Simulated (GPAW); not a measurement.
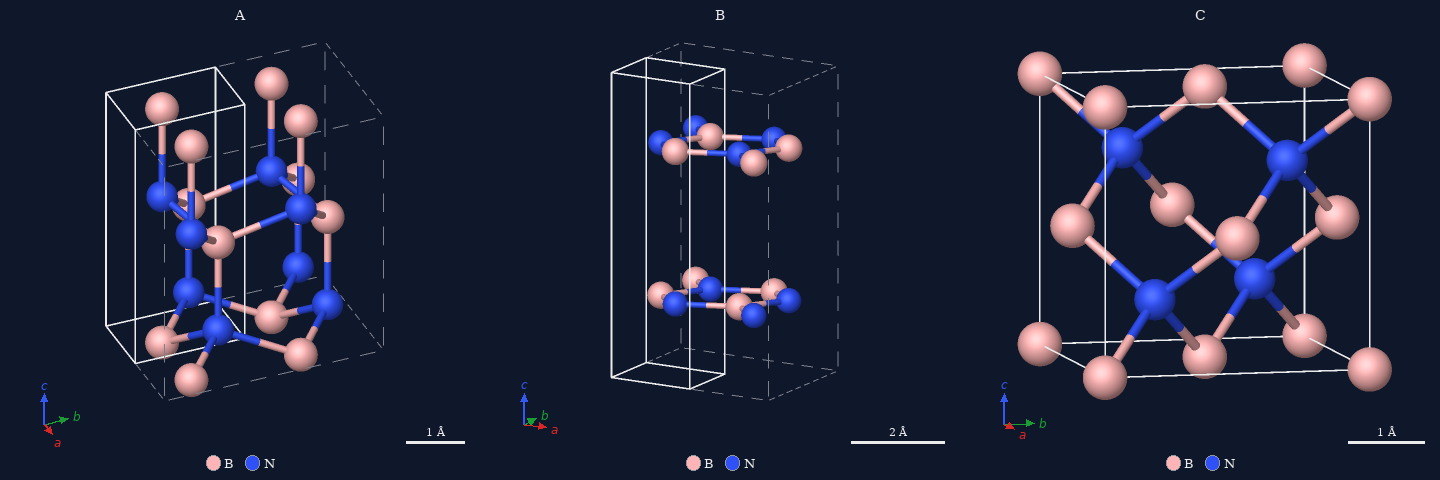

Three structures of BN, each relaxed (cell and atoms) at zero pressure; conventional cells in solid outline, small ones repeated, each panel with its own scale. Alike in all runs: GPAW 26.7.0; functional PBEsol; potentials PAW data sets generated in the run's folder for this functional; cutoff 800 eV; occupations fermi-dirac, width 0.05 eV; no spin polarisation; no spin-orbit coupling.

### Give the type and space group of each panel.

A: wurtzite, P6₃mc; B: 4 atoms a cell on a primitive hexagonal lattice, P6₃/mmc; C: zinc blende type, F-43m.

### Rank them by energy, lowest first.

C, then A (+17 meV/atom) and B (+33 meV/atom), static energies at zero smearing.

### Collect the results in a table.

| panel | space group | E − E(lowest) (meV/atom) | volume (Å³/atom) | gap (eV) |
| --- | --- | --- | --- | --- |
| C | F-43m | 0 | 5.8 | 4.38 |
| A | P6₃mc | 17 | 5.9 | 4.96 |
| B | P6₃/mmc | 33 | 9.0 | 4.33 |

The starts are database entries or structure types tried for this composition, and the most stable form need not be among them. Approximate functionals can misorder forms that lie within a few tens of meV/atom, as they do the rutile and anatase forms of TiO₂. Gaps are the least found among the computed k-points; where the band edges lie elsewhere, the true gap is smaller, at times by an eV.

Caveat: the grids may change between steps; semilocal functionals give gaps below the measured ones.

Cost: 3 timed runs behind this (PBEsol cell relaxation; inputs of 2 to 4 atoms) needed 43 s to 2.3 min of wall time each, on one thread of various Arm Neoverse and Intel Xeon processors. The hosts were shared with other jobs, which can slow a run.
